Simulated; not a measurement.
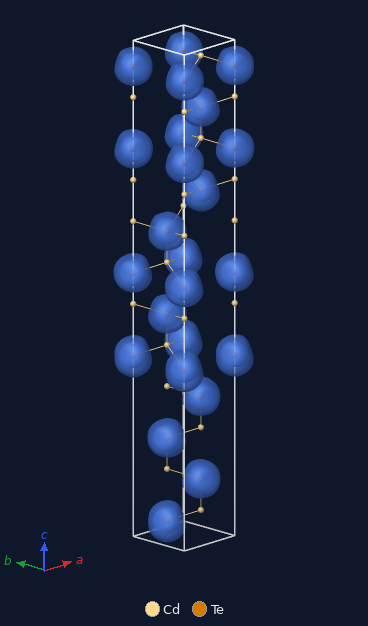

The picture shows: CdTe. Isosurface of the electron localisation function at 0.55 (blue), seen at an oblique angle. Only the valence region is drawn (cores and ρ < 0.01 e/Å³ removed). Sticks mark near contacts.

Space group R3m; a point of a scan over the structure, not its minimum; a structure from a database of computed crystals, not necessarily the ambient phase; not relaxed (largest force 0.6 eV/Å); PAW files of the earlier set (soft_1).

Theory: DFT LDA, scalar-relativistic, plane waves, PAW.

In a PAW calculation such maps are meaningful between the atoms, not at the nuclei.

**Identify the bonds, lone pairs and shells in this picture.**

The ELF exceeds this value in twelve regions wrapped around Te (the valence shell of each), counted in one cell of 24 atoms. Any copies at cell faces, edges or corners count once.

Values along the shortest contacts:
Cd–Te (2.77 Å): the ELF is about 0.50 at the midpoint and 0.20 at its lowest between the atoms.

The LDA single point behind this (8 atoms in its input) needed 50 s (wall time) on 2 threads of Arm Neoverse V2, with a peak memory of 0.82 GiB. Launch command: `dft run input.yaml --threads 2 --pin off --max-ram 4096MiB --backend cpu --events-out ev --progress --plain --runs-dir out`. The host was shared, and the program was a development build.
